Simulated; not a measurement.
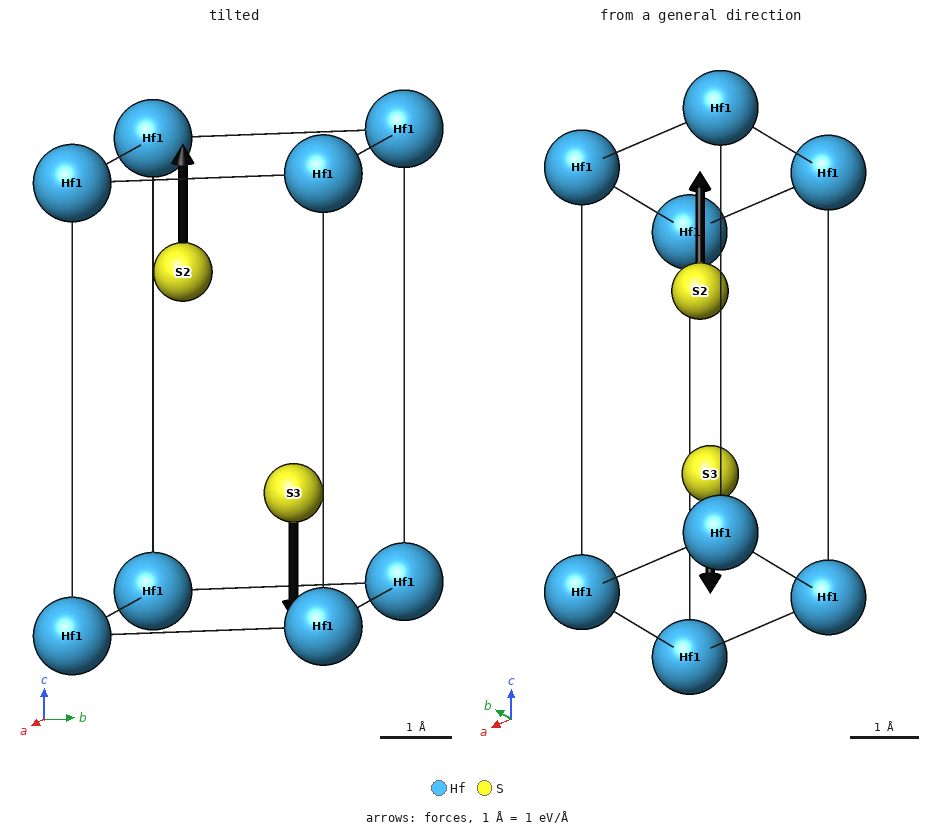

Shown here is a spheres-only view of the crystal, taken slightly off an axis and from a general direction. The outline marks the simulation cell. The arrows are the computed forces on the atoms.

System: HfS2. Run with DFT LDA, scalar-relativistic, plane waves, PAW and these settings: a cutoff energy of 420 eV, a 9×9×6 mesh of k-points, Gaussian smearing of 0.05 eV, no spin polarisation.

Q: Is the structure at rest?

A: No. The atoms still feel forces of up to about 1.5 eV/Å, far above a usual threshold of 0.01 to 0.03 eV/Å.

Q: Name the atom under the greatest force.

A: S2 and S3, about 1.5 eV/Å.

The initial geometry was a structure listed in the Materials Project. The cell was then strained or its atoms displaced on purpose. It was run through an electronic-structure code as a DFT input.

Time and hardware: the LDA single point behind this (3 atoms in its input) needed 10 s of wall time on one thread (processor not recorded). The program was a development build.
